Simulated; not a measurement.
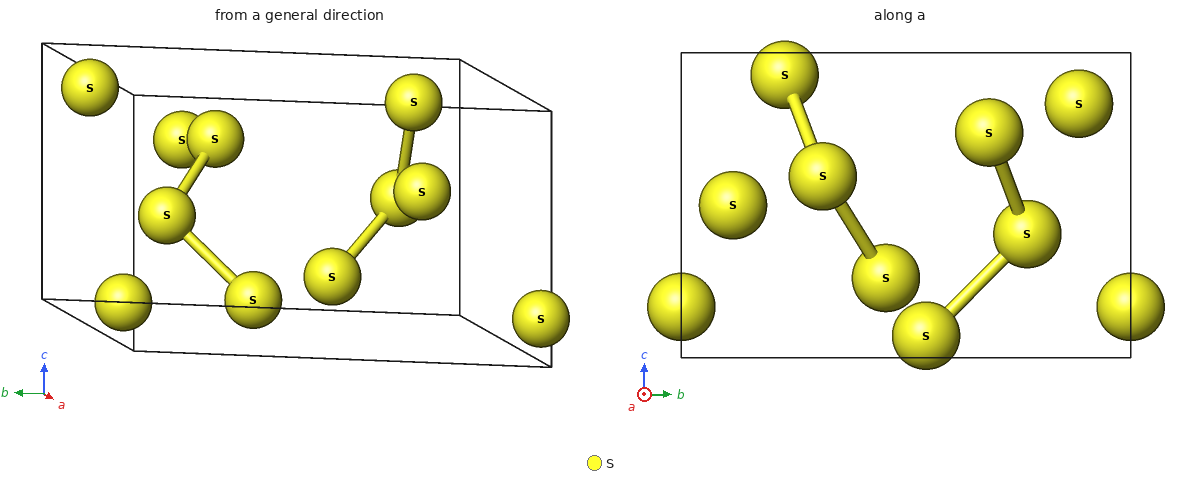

Crystal structure, ball-and-stick style, seen from a general direction and along the a axis. The conventional unit cell is drawn as a box.

### How many atoms are there in one cell?

9 (sulfur), counting shared atoms by their share.

### State the lattice type.

Primitive hexagonal lattice; the crystal system is trigonal.

### Which space group does it belong to?

P3_221 (No. 154), with S on 3b and S on 6c.

### What are the neighbours of S?

Two S in a bent arrangement.

### In how many dimensions do the bonds extend?

The bonds build S chains along [001].

The structure comes from a structure listed in the Materials Project. Earlier steps of the study may have refined or changed the cell and positions. An electronic-structure calculation with the program was run on it.

Time and hardware: the PBE+D3(BJ) single point behind this (9 atoms in its input) took 2.3 min (wall time) on 2 threads of Arm Neoverse V1. The host was shared, and the program was a development build.
